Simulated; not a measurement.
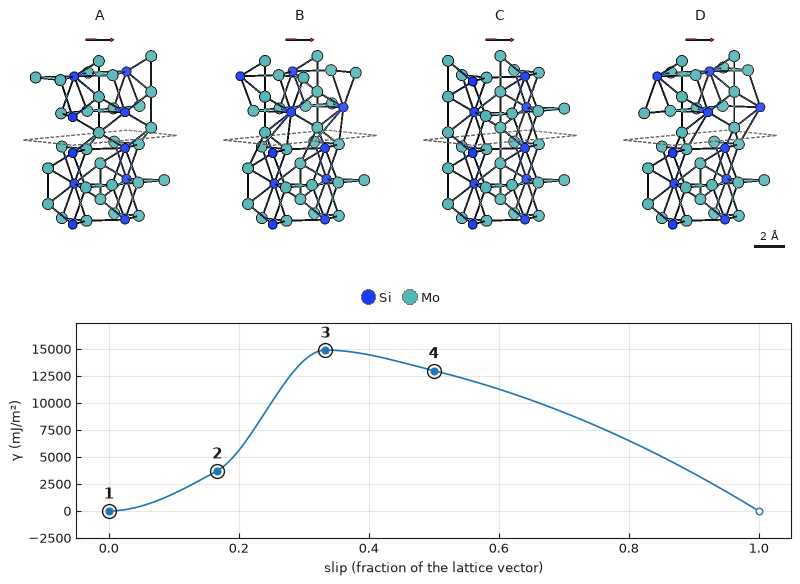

A scan of crystalline SiMo$_{3}$ (Pm-3n): the crystal above a cut along the (1 0 0) plane of the conventional cell (between a plane of Mo/Si below and one of Mo above, 1.23 Å apart) is slid rigidly by fractions of an in-plane lattice vector 6.94 Å long (a generalised stacking fault). One cut stands in each cell, which starts 9.8 Å high; nothing is relaxed, and the dashed outline marks the cut, the arrow on top the direction of slip. The frames are shuffled; the numbered points of the plot belong to them. Hollow markers are points alike by symmetry, not computed again. A ball-and-stick model of the layers on both sides of the cut, seen from the side, nearly along the cut plane.

Level of theory: DFT PBE, scalar-relativistic, plane waves, PAW. (plane-wave cutoff 420 eV; k-point mesh 8 × 8 × 4; occupations gaussian; smearing width 0.15 eV; no spin polarisation). Energies (free energies at the smearing named) are counted from the relaxed crystal.

Which frame belongs to which numbered point?

Answer. Point 1 is frame C (the slip 0.00, 0 mJ/m²); 2 is frame B (the slip 0.167, 3714 mJ/m²); 3 is frame D (the slip 0.333, 14893 mJ/m²); 4 is frame A (the slip 0.50, 12996 mJ/m²). The curve starts and ends at zero, since a full lattice vector restores the crystal. Its highest computed point is 14893 mJ/m² at slip 0.333. The points are too sparse to place its extrema closely. Relaxation across the fault would lower the values.

Time and hardware: 4 of the runs behind this (PBE single point; inputs of 16 atoms) needed 36 s to 3.3 min of wall time each, on 2 threads of virtual AMD Turin (Zen 5). Launch command: `dft run input.yaml --threads 2 --pin off --max-ram 5120MiB --backend cpu --events-out ev --progress --plain --runs-dir out`. The hosts were shared with other jobs. The program was a development build.
